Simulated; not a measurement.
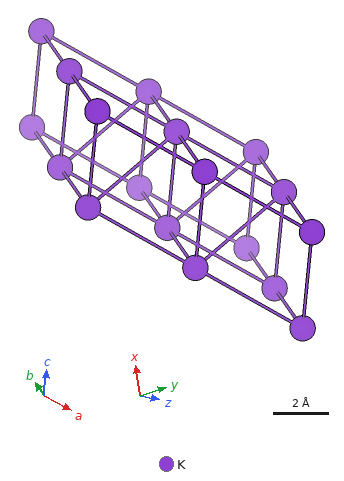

A scan of a crystal of K (Im-3m): the cell is strained along y alone, with the atoms kept at their fractional coordinates. x, y and z are the Cartesian axes of the input. The picture shows the reference cell. Style: ball-and-stick. Shown: the cell of the calculation, repeated 2 × 2 × 1 with one cell outlined, slightly off an axis.

Level of theory: DFT PBEsol, scalar-relativistic, plane waves, PAW. Set-up: plane-wave cutoff 420 eV; k-point mesh 14 × 14 × 14; occupations gaussian; smearing width 0.15 eV; no spin polarisation. Energies (free energies at the smearing named) are counted from the cell as listed in its source, which wasn't relaxed.

```xyz
1
Lattice="-2.6180 2.6180 2.6180 2.6180 -2.6180 2.6180 2.6180 2.6180 -2.6180" Properties=species:S:1:pos:R:3 pbc="T T T"
K     0.0000    0.0000    0.0000
```

Question: Predict the energy profile (the strain: −0.040, −0.030, −0.020, −0.010, 0.000, 0.010, 0.020, 0.030, 0.035, 0.040).

Answer:
```
strain  energy change (meV/atom)
−0.040                      0.86
−0.030                      0.32
−0.020                      0.01
−0.010                     −0.10
 0.000                      0.00
 0.010                      0.28
 0.020                      0.73
 0.030                      1.35
 0.035                      1.71
 0.040                      2.11
```

The lowest computed point lies at the strain −0.01 (−0.10 meV/atom). The curvature at zero strain, (1/V) d²E/dε², is about 4.1 GPa; it is C₂₂ with clamped ions. The distortion takes the space group from Im-3m to I4/mmm. At the strain −0.04 the cell of the drawing goes a 4.535 → 4.475 Å, b 4.535 → 4.475 Å, c 4.535 → 4.475 Å, α 109.5° → 108.4°, β 109.5° → 111.7°, γ 109.5° → 108.4°.

The computed profile:

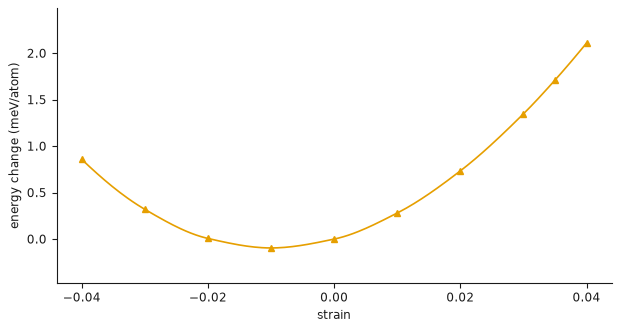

Time and hardware: 10 of the runs behind this (PBEsol single point) needed 5.2 to 11 s of wall time each (median 8.2 s), on one thread of Arm Neoverse V1. Launch command: `dft run input.yaml --threads 1 --pin off --max-ram 2560MiB --backend cpu --events-out ev --progress --plain --runs-dir out`. The hosts were shared, and the program was a development build.
